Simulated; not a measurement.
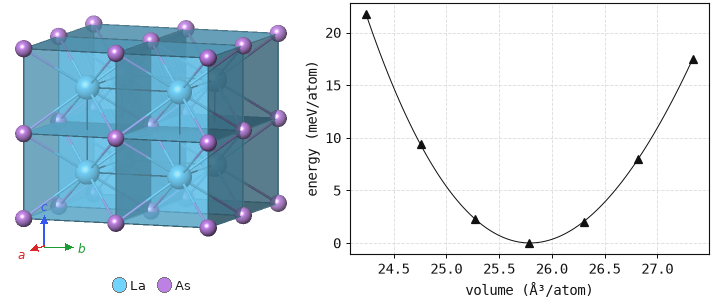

Plotted: energy against volume for LaAs, space group P4/mmm (No. 123). The conventional cell is drawn beside the plot.

Starting cell:
```yaml
crystal:
  lattice:
    - [3.90118, 0.00000, 0.00000]
    - [0.00000, 3.90118, 0.00000]
    - [0.00000, 0.00000, 3.38872]
  atoms:
    - { symbol: La, position: [0.00000, 0.00000, 0.00000] }
    - { symbol: As, position: [0.50000, 0.50000, 0.50000] }
```

Calculation: plane-wave DFT, no spin polarisation; energies at scaled volumes of the given cell, shape and fractions fixed, counted from the fit's minimum, third-order Birch-Murnaghan fit. Level: PBE.

```tsv
setting	value
k mesh	7×7×8
occupations	Fermi–Dirac
smearing width	0.05 eV
potentials	built-in PAW
wave cutoff	420 eV
density cutoff	1680 eV
```

From this curve and the settings, what does the calculation give for the pressure at the same points?

The pressure falls from 4.72 GPa at volume 24.24 Å³/atom to −3.45 GPa at 27.33 Å³/atom, and changes sign near 25.79 Å³/atom.

```tsv
volume (Å³/atom)	pressure (GPa)
24.24	4.72
24.76	2.99
25.27	1.43
25.79	0.02
26.30	-1.26
26.82	-2.41
27.33	-3.45
```

Note: the atomic fractions, and in a volume scan the shape, are frozen while scaling, which makes layered, chain and framework solids too stiff.

Run time: the PBE equation of state behind this (2 atoms in its input) took 11 s on 2 threads of Arm Neoverse V2. The host was shared, and the program was a development build.
